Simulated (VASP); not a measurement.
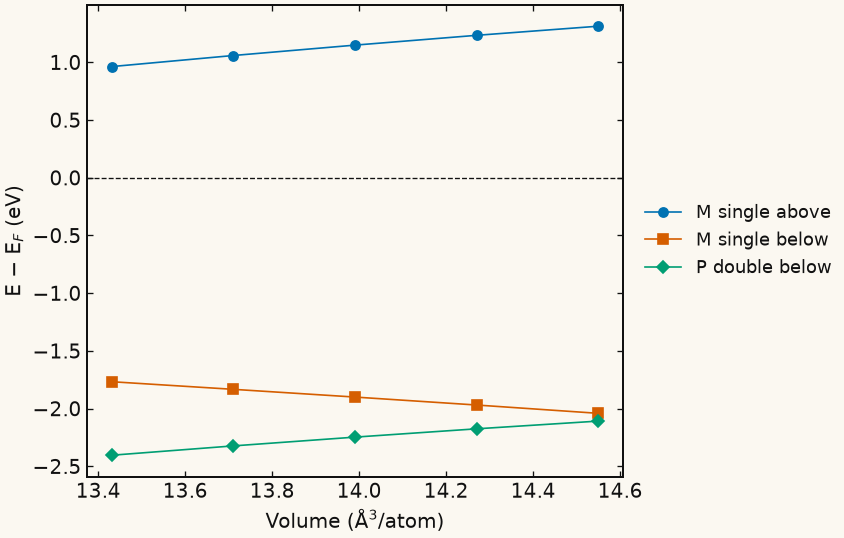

Levels at named k points against volume, from the Fermi level of each run. Each is named by its point, its degeneracy (spin aside) and its side of the Fermi level at the middle volume, where it is the nearest level on that side.

System: Si, space group I4/mmm, 1 atom in the primitive cell. The cell is scaled at fixed shape and fractional positions; at the middle volume, a = 3.285 Å, c = 2.593 Å (tetragonal axes). Method: LDA, VASP PAW LDA potentials, release 64 (Si), no spin polarisation, no spin-orbit coupling, 12×12×12 k mesh, 520 eV cutoff, Fermi-Dirac smearing of 0.05 eV (VASP 6.6.1).

> How does each level move against the Fermi level from 13.43 Å³/atom to 14.55 Å³/atom?

M single above goes from +0.96 to +1.31 eV, M single below goes from −1.77 to −2.04 eV and P double below goes from −2.40 to −2.11 eV.

> Does any of these levels cross the Fermi level?

No: each stays on its side over the whole range; the nearest approach is 0.96 eV.

| volume | M single above (eV) | M single below (eV) | P double below (eV) |
| --- | --- | --- | --- |
| 13.43 Å³/atom | 0.96 | −1.77 | −2.40 |
| 13.71 Å³/atom | 1.06 | −1.83 | −2.32 |
| 13.99 Å³/atom | 1.15 | −1.90 | −2.25 |
| 14.27 Å³/atom | 1.23 | −1.97 | −2.17 |
| 14.55 Å³/atom | 1.31 | −2.04 | −2.11 |

This isn't the form of Si at room conditions, which is diamond. The Fermi level is that of this mesh and smearing. The pressure runs from 4 to −4 GPa along the series.

Timing: 4 timed runs behind this (LDA equation of state) needed 5.2 to 5.6 s of wall time each, on one MPI rank of Intel Xeon Platinum 8375C (Ice Lake). Launch command: `mpirun -np 1 vasp_std > vasp.out`. The hosts were shared with other jobs, which can slow a run.
